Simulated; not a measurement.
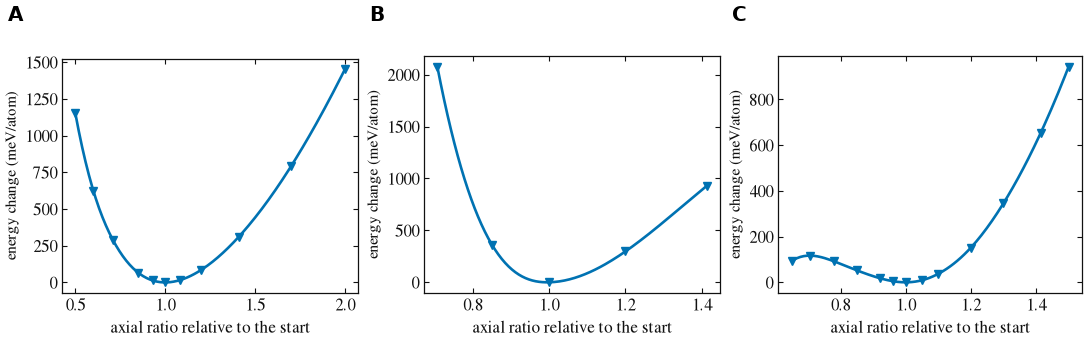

Each panel shows the energy change against relative axial ratio for one of these solids: HfN, Fm-3m (No. 225), 11.8 Å³/atom, path tetragonal; KMgF₃, Pm-3m (No. 221), 12.7 Å³/atom, path trigonal; Pt, Fm-3m (No. 225), 15.0 Å³/atom, path tetragonal.

Computed with an electronic-structure code: deformation of a crystal at fixed volume, lengths along the axis scaled against those across it, fractional coordinates fixed, by plane-wave density functional theory with PAW datasets, free energies less that of the undisturbed cell, pressure positive in compression; scalar-relativistic. Level: PBE, no spin polarisation.

**Match the panels to the solids.**

A is KMgF₃ (energy change from 0 meV/atom to 1453 meV/atom); B is HfN (energy change from 0 meV/atom to 2076 meV/atom); C is Pt (energy change from 0 meV/atom to 943 meV/atom).

For HfN, limits of the calculation: no spin polarisation, a magnetic state may lie lower.

For KMgF₃, limits of the calculation: reference crystal is not relaxed.

For Pt, limits of the calculation: reference crystal is not relaxed.

Run times: 28 of the runs behind this (PBE single point) took 2.1 to 41 s of wall time each (median 12 s), on one thread of Arm Neoverse V1 or Arm Neoverse V2. The hosts were shared, so the times are rough. The program was a development build.
